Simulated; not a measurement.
BaNi2P2O8

Input

```
crystal:
  lattice:
    - [2.39999958, 1.3856404, 7.75767]
    - [-2.39999958, 1.3856404, 7.75767]
    - [0.0, -2.77128081, 7.75767]
  atoms:
    - { symbol: O, position: [0.56087, 0.24037, 0.85417] }
    - { symbol: O, position: [0.85417, 0.56087, 0.24037] }
    - { symbol: O, position: [0.24037, 0.85417, 0.56087] }
    - { symbol: O, position: [0.43913, 0.75963, 0.14583] }
    - { symbol: O, position: [0.14583, 0.43913, 0.75963] }
    - { symbol: O, position: [0.75963, 0.14583, 0.43913] }
    - { symbol: Ni, position: [0.16894, 0.16894, 0.16894] }
    - { symbol: Ni, position: [0.83106, 0.83106, 0.83106] }
    - { symbol: Ba, position: [0.0, 0.0, 0.0] }
    - { symbol: P, position: [0.57336333, 0.57336333, 0.57336333] }
    - { symbol: P, position: [0.42663667, 0.42663667, 0.42663667] }
    - { symbol: O, position: [0.63796333, 0.63796333, 0.63796333] }
    - { symbol: O, position: [0.36203667, 0.36203667, 0.36203667] }
hamiltonian:
  xc: r2scan
  pseudopotentials: { kind: paw }
basis:
  ecutwfc: 500
kpoints:
  mp_grid: { grid: [3, 3, 3] }
scf:
  occupations: { method: fermi_dirac, width: 0.05 }
  lower_state_search: "off"
output:
  forces: true
  stress: true
  write_density: true
  write_potential: true
  elf: true
  volumetric_format: npy
```

Launched as:

```sh
dft run input.yaml --threads 2 --pin off --max-ram 5120MiB --backend cpu --events-out ev --progress --plain --runs-dir out
```

Below, planes, directions and counts refer to the conventional cell (a = 4.80 Å, b = 4.80 Å, c = 23.27 Å, α = 90.00°, β = 90.00°, γ = 120.00°).

Space group R-3; not relaxed (largest force 0.6 eV/Å); computed without spin polarisation.

Computed with DFT, r2SCAN, PAW, plane waves, scalar-relativistic.

Q: Predict the valence pseudo-density and electron localisation function between the atoms.

A: P–O (1.50 Å): ρ is about 1.9 e/Å³ halfway; the ELF peaks at about 0.85 between the atoms.
Ni–O (2.05 Å): ρ is about 0.48 e/Å³ halfway; the ELF peaks at about 0.85 in the valence shell of O, 0.6 Å from its nucleus, and is about 0.15 at the midpoint: no localised pair shows between them.
P–O (1.56 Å): ρ at the midpoint is about 1.7 e/Å³; the ELF peaks at about 0.85 between the atoms.
Ba–O (3.13 Å): ρ at the midpoint is about 0.09 e/Å³; the ELF is about 0.05 at the midpoint: no shared electron pair shows on this line.

Q: Metal or insulator at this level of theory?

A: It has no gap at the Fermi level in this calculation; for some compounds with open d or f shells that is a failure of the functional, or of the magnetic order tried, and not a property.

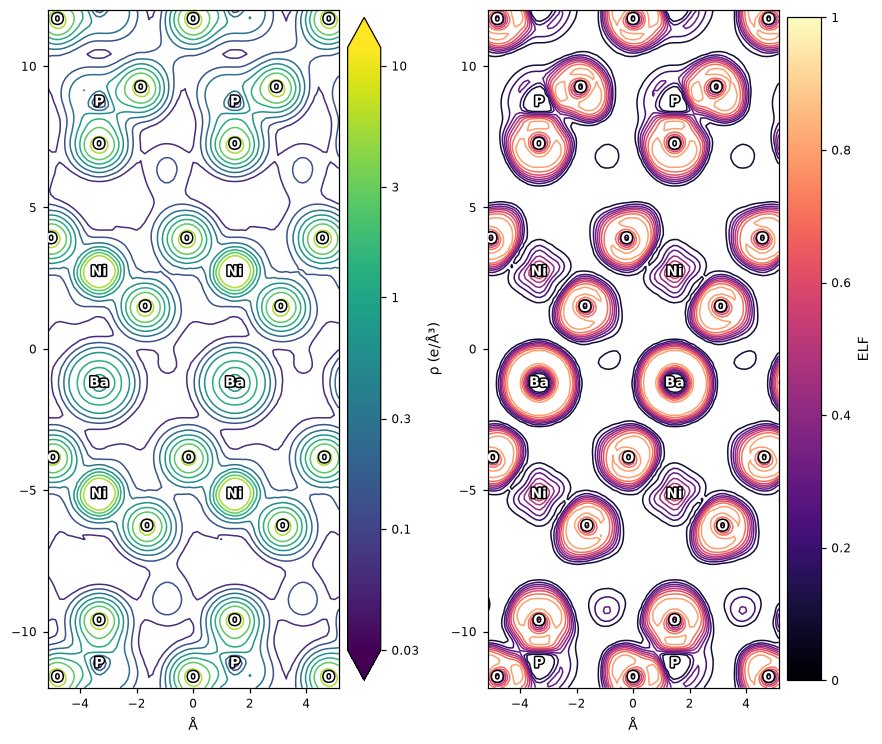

Computed valence pseudo-density and electron localisation function on the (100) plane of the conventional cell, in this order. 

In a PAW calculation such maps are meaningful between the atoms, not at the nuclei.

Timing: the run behind this (13 atoms in its input) took 11 s on 2 threads of Arm Neoverse V2, with a peak memory of 0.85 GiB. The host was shared with other jobs. The program was a development build.
